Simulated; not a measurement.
The cell of CdIn2Te4 in space group I-4. Source of the atomic positions: the end point of a relaxation with DFT, r2SCAN, plane waves, PAW.

```
CELL_PARAMETERS angstrom
6.35757 0.00000 0.00000
0.00000 6.35757 0.00000
0.00000 0.00000 12.58310
ATOMIC_POSITIONS crystal
Cd 0.00000 0.00000 0.00000
In 0.50000 0.50000 0.00000
In 0.00000 0.50000 0.25000
Te 0.27296 0.23188 0.13618
Te 0.73188 0.22704 0.36382
Te 0.72704 0.76812 0.13618
Te 0.26812 0.77296 0.36382
Cd 0.50000 0.50000 0.50000
In 0.00000 0.00000 0.50000
In 0.50000 0.00000 0.75000
Te 0.77296 0.73188 0.63618
Te 0.23188 0.72704 0.86382
Te 0.22704 0.26812 0.63618
Te 0.76812 0.27296 0.86382
```

Bond valence s = exp((R0 − d)/b), R0 fitted to published crystal structures with b = 0.37 Å; R0 in Å: Cd2+–Te 2.556; In3+–Te 2.672.

> Calculate the bond-valence sums (anions within 5 Å).

| site | x, y, z | formal valence | bond-valence sum | difference |
| --- | --- | --- | --- | --- |
| Cd1 | 0.000, 0.000, 0.000 | +2 | 1.81 | -0.19 |
| In1 | 0.500, 0.500, 0.000 | +3 | 2.72 | -0.28 |
| In2 | 0.000, 0.500, 0.250 | +3 | 2.66 | -0.34 |
| Te1 | 0.273, 0.232, 0.136 | −2 | 1.80 | -0.20 |

The global instability index (root mean square of the differences over all atoms) is 0.24 v.u.: above 0.2, which by the usual rule of thumb marks a strained structure, or a parameter that doesn't suit the bond.

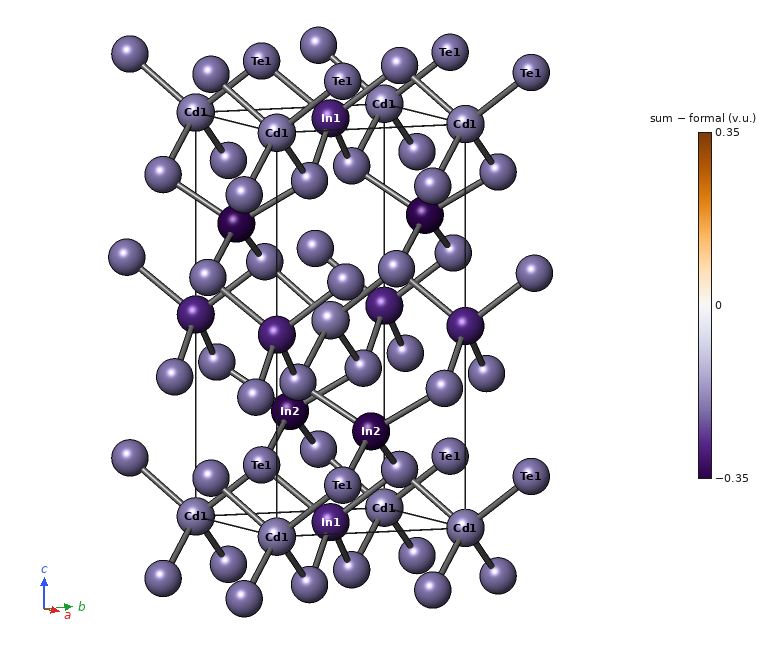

Atoms coloured by sum less the size of the formal valence, view slightly off an axis.

Time and hardware: the r2SCAN relaxation behind this (7 atoms in its input) took 3.5 min of wall time on 2 threads of AMD EPYC 7R13 (Zen 3), with a peak memory of 1.7 GiB. The command was `dft run input.yaml --threads 2 --pin off --max-ram 29491MiB --backend cpu --events-out ev --progress --plain --runs-dir out`. The host was shared with other jobs. The program was a development build.
